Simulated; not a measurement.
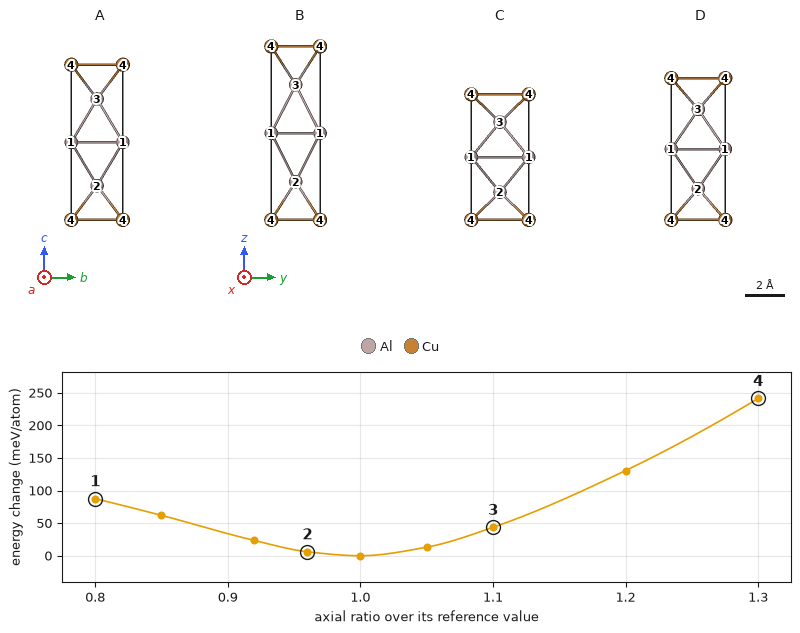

A scan of a crystal of Al$_{3}$Cu (P4/mmm): the ratio of the cell's length along z to its lengths across, counted as 1 for the reference, is changed at fixed volume (a c/a path), with the atoms kept at their fractional coordinates. x, y and z are the Cartesian axes of the input. The frames are shuffled; the numbered points of the plot belong to them. The picture is a ball-and-stick view of the cell of the calculation, repeated 1 × 1 × 1 with one cell outlined, seen along the a axis.

These are results of DFT PBEsol, scalar-relativistic, plane waves, PAW, not measurements. Settings: plane-wave cutoff 420 eV; k-point mesh 18 × 18 × 8; occupations gaussian; smearing width 0.15 eV; no spin polarisation. Energies (free energies at the smearing named) are counted from the relaxed crystal.

Q: Which frame belongs to which numbered point?

A: Point 1 is frame C (the relative ratio 0.80, 87.6 meV/atom); 2 is frame D (the relative ratio 0.96, 6.1 meV/atom); 3 is frame A (the relative ratio 1.10, 43.6 meV/atom); 4 is frame B (the relative ratio 1.30, 241.4 meV/atom). The lowest computed point lies at the relative ratio 1.00 (0.0 meV/atom). At the ends of the scan the energy is 87.6 meV/atom (0.80) and 241.4 meV/atom (1.30). The distortion keeps the space group P4/mmm. At the relative ratio 1.30 the cell of the drawing goes a 2.780 → 2.547 Å, b 2.780 → 2.547 Å, c 7.603 → 9.056 Å.

Time and hardware: 9 of the runs behind this (PBEsol single point; inputs of 4 atoms) took 26 to 45 s of wall time each (median 29 s), on one thread of Arm Neoverse N1. Launch command: `dft run input.yaml --threads 1 --pin off --max-ram 2560MiB --backend cpu --events-out ev --progress --plain --runs-dir out`. The hosts were shared with other jobs. The program was a development build.
